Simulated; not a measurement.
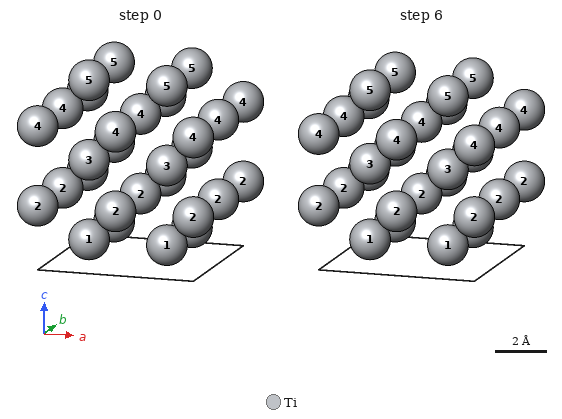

The structure of a slab of composition Ti (cut from the Im-3m phase) before (left) and after (right) a constrained relaxation, at one scale.

Style: spheres-only. Shown: the 2 × 2 repeat of the cell, outlined in the plane, without the vacuum, slightly off an axis.

Case: clean slab, lower half held. The slab is the (1 0 0) face of Ti. 2 atoms are held fixed.

Level of theory: DFT r2SCAN, scalar-relativistic, plane waves, PAW. Set-up: plane-wave cutoff 500 eV; k-point mesh 9 × 9 × 1; occupations gaussian; smearing width 0.1 eV; no spin polarisation; dipole correction; atoms relaxed in a fixed cell; force threshold 0.03 eV/Å; at most 70 steps.

### What changed between the two?

The atom that moves furthest is Ti5 (0.41 Å along the normal (−c)). The cell doesn't change. Some distances before and after: Ti2–Ti4 3.252 → 2.928 Å, Ti3–Ti5 3.252 → 2.998 Å, Ti1–Ti3 3.252 → 3.094 Å, Ti3–Ti4 2.816 → 2.724 Å. The energy falls by 52.6 meV per cell of the calculation in 5 accepted moves (6 points after the start). Largest force component left free by the constraints: 0.53 eV/Å at the start, 0.016 eV/Å at the end. 1 step only repeated the SCF at the same geometry. Cost: 86 s on 2 threads of Intel(R) Xeon(R) Platinum 8375C CPU @ 2.90GHz (Ice Lake) (shared host), peak memory 1 GiB.
